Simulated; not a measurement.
## Single-point calculation, with input and output: Ti16H2N (part 2 of 2)

The same run, continued: Ti16H2N (slab, 19 atoms in the cell); DFT PBE+D3(BJ), scalar-relativistic, plane waves, PAW, no spin polarisation; cutoff 420 eV, 4×4×1 k-mesh, Gaussian smearing of 0.1 eV. The structure derives from an entry of the Crystallography Open Database. It belongs to a series of runs on one base structure; here: the whole at its places in the relaxed adsorbed structure.

Geometry of the input (Å; fractional positions):
```
5.7729  0.0000  0.0000
-2.8865  4.9995  0.0000
0.0000  0.0000  25.4750
Ti 0.3333  0.1667  0.3140
Ti 0.3333  0.6667  0.3140
Ti 0.8333  0.1667  0.3140
Ti 0.8333  0.6667  0.3140
Ti 0.1667  0.3333  0.4038
Ti 0.1667  0.8333  0.4038
Ti 0.6667  0.3333  0.4038
Ti 0.6667  0.8333  0.4038
Ti 0.3326  0.1637  0.4968
Ti 0.3307  0.6613  0.4967
Ti 0.8313  0.1637  0.4968
Ti 0.8381  0.6759  0.4974
Ti 0.1650  0.3297  0.5832
Ti 0.1756  0.8311  0.5844
Ti 0.6710  0.3415  0.5796
Ti 0.6557  0.8310  0.5844
N  0.0030  0.0058  0.6385
H  0.0689  0.1383  0.6695
H  -0.0903  -0.1817  0.6566
```

Output, continued
```
  k-point 1: bands = ["-53.9215", "-53.8805", "-53.8540", "-53.8406", "-53.8393", "-53.8172", "-53.7805", "-53.7555", "-53.7021", "-53.6386", "-53.6251", "-53.6245", "-53.6045", "-53.5577", "-53.5548", "-53.5260", "-30.4331", "-30.3934", "-30.3883", "-30.3840", "-30.3649", "-30.3645", "-30.3502", "-30.3391", "-30.3309", "-30.3203", "-30.3132", "-30.2886", "-30.2739", "-30.2639", "-30.1110", "-30.1029", "-30.0919", "-30.0565", "-30.0425", "-30.0353", "-30.0191", "-30.0128", "-30.0022", "-29.9842", "-29.9686", "-29.9656", "-29.9282", "-29.9276", "-29.8802", "-29.8710", "-29.8638", "-29.8602", "-29.8492", "-29.8368", "-29.8290", "-29.8240", "-29.7704", "-29.7546", "-29.7495", "-29.7473", "-29.7360", "-29.7185", "-29.7150", "-29.6852", "-29.6825", "-29.6683", "-29.6404", "-29.5900", "-14.8892", "-6.2129", "-3.8600", "-2.4157", "-1.4447", "-1.3607", "-0.2013", "-0.0627", "0.3305", "0.4433", "0.5181", "0.5290", "0.7122", "0.7352", "0.7923", "0.9447", "0.9705", "1.1397", "1.2664", "1.2812", "1.5762", "1.5796", "1.7301", "1.9078", "1.9732", "2.0341", "2.1505", "2.2486", "2.2849", "2.4915", "2.7220", "2.9323", "2.9444", "2.9603", "3.0421", "3.1043", "3.1140", "3.1929", "3.2945", "3.3496", "3.4300", "3.4847", "3.5815", "3.6331", "3.6684", "3.7236", "3.7616", "3.8117", "3.8268", "3.8424", "3.8715", "3.8880", "3.9144", "3.9739", "4.0381", "4.0444"]
  k-point 2: bands = ["-53.8885", "-53.8873", "-53.8582", "-53.8406", "-53.8393", "-53.8352", "-53.7806", "-53.7597", "-53.6718", "-53.6698", "-53.6251", "-53.6245", "-53.5896", "-53.5708", "-53.5548", "-53.5275", "-30.3674", "-30.3533", "-30.3406", "-30.3331", "-30.3310", "-30.3298", "-30.3243", "-30.3103", "-30.2789", "-30.2753", "-30.2730", "-30.2429", "-30.1692", "-30.1610", "-30.1576", "-30.1422", "-30.1292", "-30.1122", "-30.1003", "-30.0759", "-30.0303", "-30.0224", "-29.9843", "-29.9793", "-29.9696", "-29.9499", "-29.9251", "-29.9228", "-29.9192", "-29.9179", "-29.9116", "-29.8999", "-29.8878", "-29.8679", "-29.8443", "-29.8306", "-29.8045", "-29.7757", "-29.7741", "-29.7475", "-29.7453", "-29.7309", "-29.7277", "-29.7244", "-29.7076", "-29.6991", "-29.6445", "-29.6144", "-14.8856", "-6.2345", "-3.7767", "-1.4201", "-1.3093", "-1.2866", "-0.4443", "-0.3507", "0.5704", "0.7176", "0.7708", "0.7802", "0.9633", "0.9807", "1.1482", "1.1615", "1.1772", "1.2473", "1.6989", "1.7328", "1.8641", "1.8798", "1.9724", "1.9963", "2.0634", "2.1227", "2.2199", "2.2877", "2.2910", "2.3473", "2.3520", "2.4323", "2.6076", "2.6174", "2.6810", "2.7332", "2.8013", "2.8779", "2.9303", "3.0319", "3.0850", "3.1060", "3.1313", "3.2826", "3.2974", "3.4510", "3.5830", "3.5950", "3.6118", "3.6479", "3.7680", "3.8476", "3.9592", "4.0558", "4.1468", "4.1526"]
  k-point 9: bands = ["-53.8880", "-53.8878", "-53.8629", "-53.8400", "-53.8399", "-53.8218", "-53.7952", "-53.7539", "-53.6718", "-53.6696", "-53.6256", "-53.6241", "-53.5864", "-53.5762", "-53.5515", "-53.5285", "-30.3867", "-30.3494", "-30.3434", "-30.3326", "-30.3289", "-30.3170", "-30.3106", "-30.3071", "-30.2767", "-30.2740", "-30.2575", "-30.2527", "-30.1670", "-30.1612", "-30.1518", "-30.1446", "-30.1363", "-30.1238", "-30.1038", "-30.0758", "-30.0303", "-30.0222", "-29.9920", "-29.9842", "-29.9767", "-29.9524", "-29.9260", "-29.9223", "-29.9202", "-29.9167", "-29.9110", "-29.9009", "-29.8817", "-29.8637", "-29.8420", "-29.8321", "-29.8006", "-29.7804", "-29.7713", "-29.7515", "-29.7433", "-29.7355", "-29.7289", "-29.7213", "-29.7068", "-29.7021", "-29.6343", "-29.6151", "-14.8856", "-6.1993", "-3.7887", "-1.7163", "-1.2940", "-1.1973", "-0.3986", "-0.2865", "0.6079", "0.7225", "0.7700", "0.7987", "0.9698", "0.9889", "1.1577", "1.1682", "1.1809", "1.2595", "1.6988", "1.7232", "1.8600", "1.8780", "1.9788", "1.9975", "2.0631", "2.1097", "2.2385", "2.2787", "2.3087", "2.3423", "2.3612", "2.4081", "2.6047", "2.6190", "2.6340", "2.7627", "2.8098", "2.9189", "2.9533", "3.0260", "3.0910", "3.1130", "3.1299", "3.2861", "3.2970", "3.5052", "3.5891", "3.6065", "3.6119", "3.6622", "3.7476", "3.8152", "3.9460", "4.0522", "4.1158", "4.1809"]
```

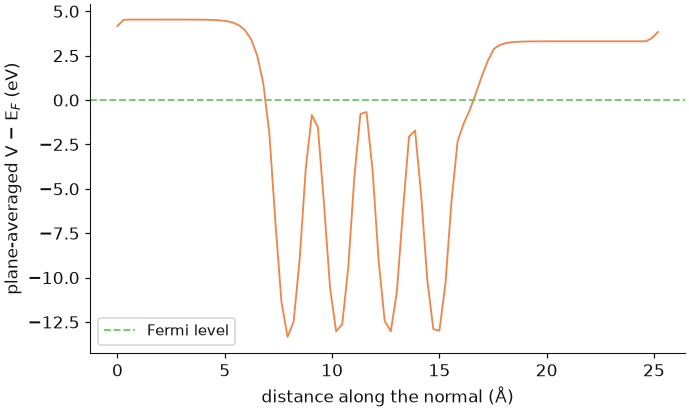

*Plane average of the electrostatic potential energy of an electron across the cell, from the Fermi level.*

The vacuum level lies 3.31 eV above the Fermi level on the upper side and 4.53 eV on the lower.

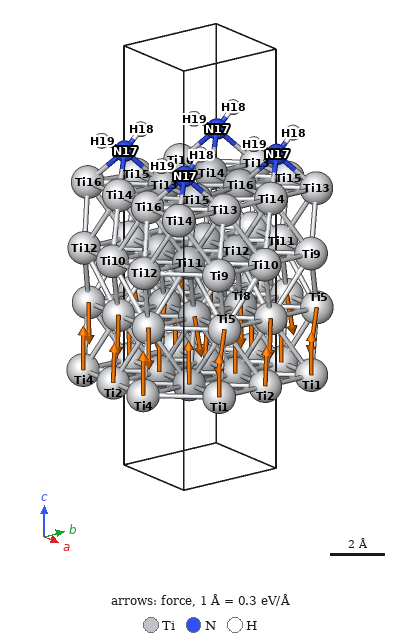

*Forces on the atoms as orange arrows (ball-and-stick view of the cell of the calculation, with the vacuum cut short, seen slightly off an axis; neighbours outside the cell are drawn fainter; atoms are numbered from 1 in the order of the input); the smallest are left out.*

The largest act on Ti5 (0.55 eV/Å); Ti1, Ti3, Ti4 (0.51 eV/Å); Ti6, Ti7, Ti8 (0.48 eV/Å); Ti2 (0.46 eV/Å). The geometry is not a stationary point of this energy.

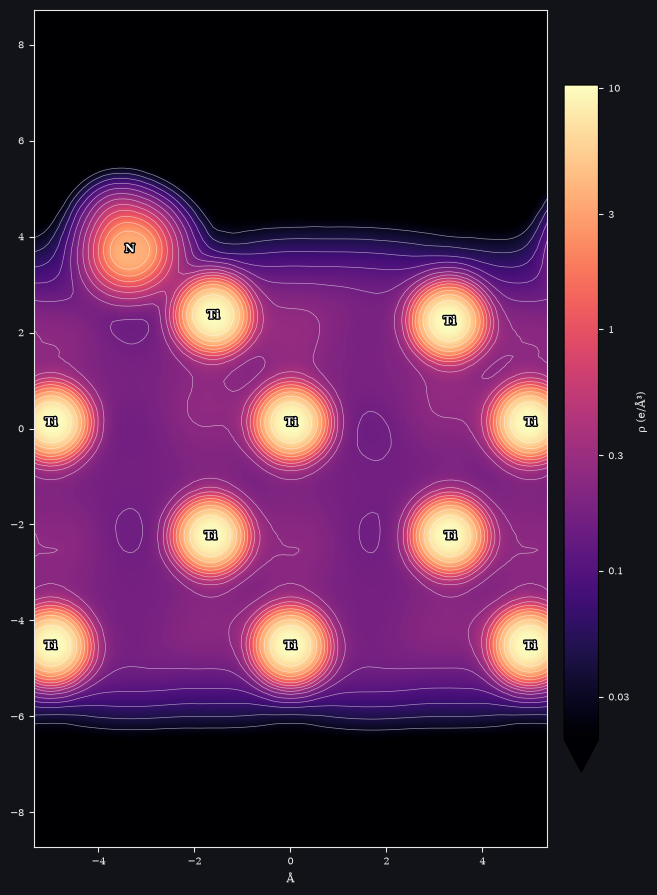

*Valence electron density on the (110) plane of the calculation cell, a cut from vacuum to vacuum.*

Atoms in the plane: Ti and N. Ti–Ti (2.70 Å): ρ at the midpoint is about 0.24 e/Å³. Ti–N (2.22 Å): ρ is about 0.42 e/Å³ halfway. Ti–Ti (2.76 Å): the density is about 0.22 e/Å³ at the midpoint. Ti–Ti (2.83 Å): ρ is about 0.21 e/Å³ halfway. Ti–Ti (2.90 Å): ρ is about 0.19 e/Å³ halfway. The density dies away to nearly zero in the vacuum. In a PAW calculation such maps are meaningful between the atoms, not at the nuclei.

Key numbers

```json
{"quantity": "outcome", "value": "converged"}
{"quantity": "electrons treated", "value": "199"}
{"quantity": "free energy", "value": "−40413.3119 eV"}
{"quantity": "work function, top face", "value": "3.31 eV"}
{"quantity": "work function, bottom face", "value": "4.53 eV"}
{"quantity": "Fermi energy", "value": "2.915 eV"}
{"quantity": "gap on the k-point mesh", "value": "none (metallic)"}
{"quantity": "work function (upper face)", "value": "3.31 eV"}
{"quantity": "largest force (length of the vector)", "value": "0.552 eV/Å"}
{"quantity": "wall time", "value": "22 s (CPU time 2.4 min)"}
{"quantity": "peak memory", "value": "3.1 GiB"}
```

Notes

The cell holds an odd number of electrons but the run has no spin polarisation.

Hardware: 8 threads of Intel Xeon at 2.5 GHz (Skylake/Cascade Lake). The host was shared, and the program was a development build.
